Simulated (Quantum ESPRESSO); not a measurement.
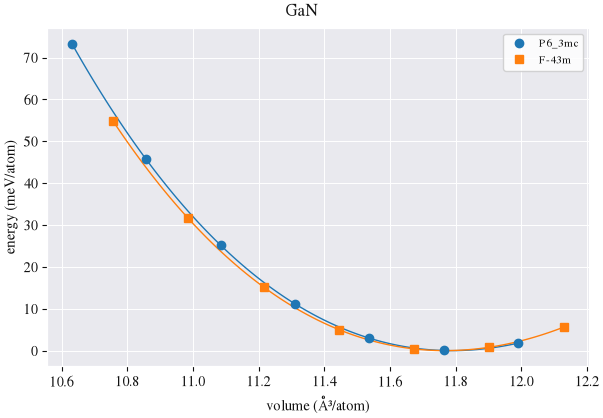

Energy against volume, with one curve for each structure, for GaN. Each energy curve has its own zero, so the curves don't rank the structures.

Settings that differ: P6_3mc: density cutoff 4900 eV, wave cutoff 612 eV, k mesh 10×10×5, potentials GBRV-1.5-PBE; F-43m: density cutoff 7620 eV, wave cutoff 952 eV, k mesh 10×10×10, potentials SSSP-1.3-efficiency-PBE.

The fitted equilibrium volumes, smallest first, are F-43m 11.768, P6_3mc 11.788 Å³/atom. The fitted bulk moduli, smallest first, are F-43m 171.7, P6_3mc 171.9 GPa.

How it was computed, with Quantum ESPRESSO 7.5: plane-wave DFT, no spin polarisation; energies at scaled volumes of the given cell, shape and fractions fixed, counted from the fit's minimum, third-order Birch-Murnaghan fit. Level: PBE.

occupations Fermi–Dirac; smearing width 0.05 eV.

Limits of the calculation: the atomic fractions, and in a volume scan the shape, are frozen while scaling, which makes layered, chain and framework solids too stiff.

Time and hardware: of two timed runs behind this (PBE equation of state; inputs of 2 to 4 atoms), the shorter took 4.5 min of wall time and the longer 5.8 min, on one thread of Arm Neoverse V1 or Arm Neoverse V2. Launch command: `OMP_NUM_THREADS=1 pw.x -in pw.in > pw.out`. The hosts were shared with other jobs, which can slow a run.
